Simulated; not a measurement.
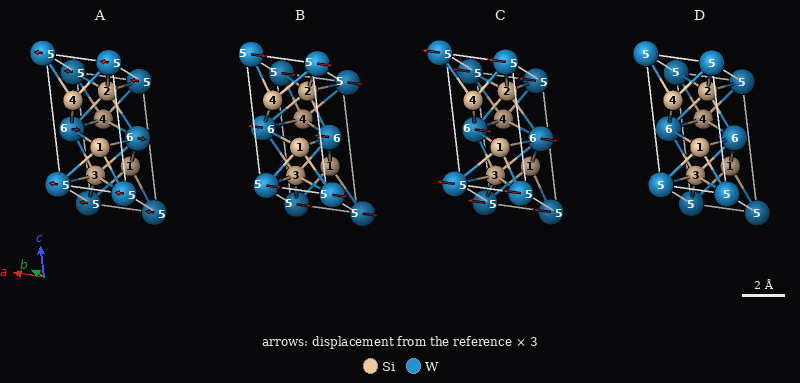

Crystalline Si2W (I4/mmm): a normal mode of wave vector (0, 1/2, 0) of the primitive cell, folded into a doubled cell, is frozen in with the cell fixed, the amplitude being the largest displacement of an atom. Style: ball-and-stick. Shown: the cell of the calculation, from a free direction. Red arrows: displacements from the reference.

Method: DFT PBEsol, scalar-relativistic, plane waves, PAW. Set-up: plane-wave cutoff 420 eV; k-point mesh 16 × 16 × 16; occupations gaussian; smearing width 0.15 eV; no spin polarisation. Energies (free energies at the smearing named) are counted from the relaxed crystal.

Question: Order these geometries by energy, lowest first.

Answer: Lowest first: D (the amplitude 0.00 Å, 0 meV/cell), A (the amplitude −0.15 Å, 301 meV/cell), B (the amplitude 0.2625 Å, 984 meV/cell), C (the amplitude −0.30 Å, 1311 meV/cell). Over the whole scan: the harmonic wavenumber of the mode is 136 cm⁻¹, a stable vibration. The lowest computed point lies at the amplitude 0.00 Å (0 meV/cell). The end points stand at 1311 meV/cell (−0.30 Å) and 1311 meV/cell (0.30 Å). The well is symmetric. At the highest point the shortest interatomic distance is 2.43 Å, against 2.59 Å in the reference. The distortion takes the space group from I4/mmm to C2/c.

Wall times, where recorded: PBEsol single point (9 runs, 6 atoms), 28 to 31 s each; PBEsol phonon run, 6.3 min. They ran on 2 threads of AMD EPYC 9R45 (Zen 5). Launch command: `dft run input.yaml --threads 2 --pin off --max-ram 5120MiB --backend cpu --events-out ev --progress --plain --runs-dir out`. This isn't a like-for-like benchmark. The hosts were shared with other jobs. The program was a development build.
